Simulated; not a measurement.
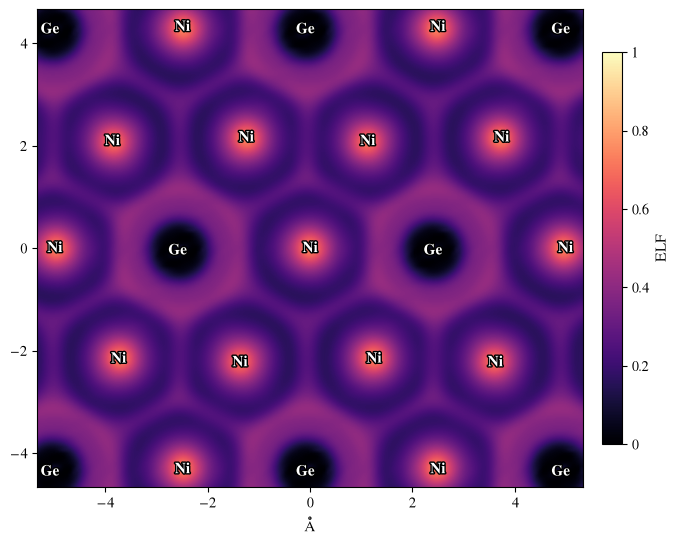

Figure. Ni3Ge. ELF on the (001) plane of the calculation cell.

Space group P4mm; a cell that goes back to a database of computed crystals (as listed there, or changed since), not necessarily the ambient phase; not relaxed (largest force 2.0 eV/Å); computed pressure about 3 GPa in this cell; computed without spin polarisation.

Computed with DFT PBEsol, scalar-relativistic, plane waves, PAW.

In a PAW calculation such maps are meaningful between the atoms, not at the nuclei.

```xyz
8
Lattice="-3.5249 0.0000 -3.5249 0.0000 -3.5249 -3.5249 -3.5249 -3.5249 0.0000" Properties=species:S:1:pos:R:3 pbc="T T T"
Ni   -5.2874   -3.5249   -1.8358
Ni   -1.7625   -3.5249   -1.8358
Ni   -3.5249   -1.7625   -1.8358
Ni   -3.5249   -5.2874   -1.8358
Ni   -5.2874   -5.2874   -6.9499
Ni   -1.7625   -1.7625   -3.4249
Ge   -3.5249   -3.5249   -7.0120
Ge   -3.5249   -3.5249   -3.4871
```

What do the fields say about this system?

- The plane passes through Ni and Ge nuclei.
- Ni–Ni (2.37 Å): the ELF is about 0.25 at the midpoint (no localised pair shows between them).
- Ni–Ge (2.42 Å): the ELF is about 0.35 at the midpoint.
- Ni–Ni (2.49 Å): the ELF is about 0.25 at the midpoint: no shared electron pair shows on this line.
- Ni–Ge (2.49 Å): the ELF is about 0.35 at the midpoint.
- Ni–Ge (2.57 Å): the ELF is about 0.35 at the midpoint.
- The features right at Ni lie inside the PAW spheres, where the map follows smoothed inner orbitals and isn't to be read closely.

Run time: the PBEsol single point behind this (8 atoms in its input) needed 32 s on 2 threads of AMD EPYC 9R45 (Zen 5), with a peak memory of 1.1 GiB. Launch command: `dft run input.yaml --threads 2 --pin off --max-ram 5120MiB --backend cpu --events-out ev --progress --plain --runs-dir out`. The host was shared, and the program was a development build.
